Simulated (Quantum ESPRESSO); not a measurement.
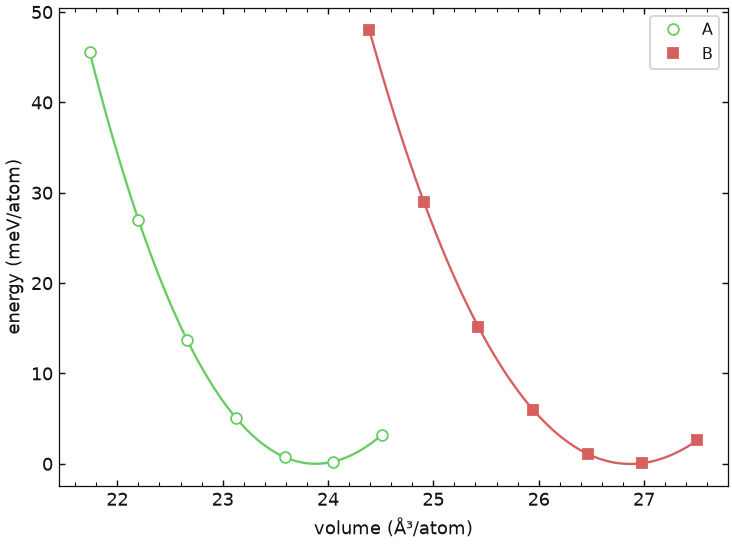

The figure compares two calculations of the energy against volume, each curve from its own zero. The first is for YbAs, space group Fm-3m (No. 225).

The cell holds 2 atoms.

Calculation (Quantum ESPRESSO 7.5): plane-wave DFT, collinear spins; energies at scaled volumes of the given cell, shape and fractions fixed, counted from the fit's minimum, third-order Birch-Murnaghan fit. Level: rev-vdW-DF2, collinear spin.

```csv
setting,value
k mesh,4×4×4
occupations,Fermi–Dirac
smearing width,0.05 eV
potentials,SSSP 1.3 efficiency PBE
wave cutoff,748.3 eV
density cutoff,5987 eV
```

In the second, Yb is replaced by Sm on all its sites, which gives SmAs in the same structure. The second calculation uses k mesh 6×6×6.

Q: Which of A and B is the second calculation, and what did the change do?

A: B. The equilibrium volume rises from 23.88 to 26.87 Å³/atom (+13 %) and the bulk modulus falls from 64.5 to 57.4 GPa (−11 %).

For YbAs, limits of the calculation: coarse k mesh; potentials made for another functional.

For SmAs, limits of the calculation: may lie on a higher state; potentials made for another functional.

V0 and the bulk modulus come from third-order Birch–Murnaghan fits.

Run times: of two timed runs behind this (rev-vdW-DF2 equation of state; inputs of 2 atoms), the shorter needed 20 min of wall time and the longer 25 min, on one thread of Arm Neoverse V1 or Arm Neoverse V2. Launch command: `OMP_NUM_THREADS=1 pw.x -in pw.in > pw.out`. The hosts were shared, so the times are rough.
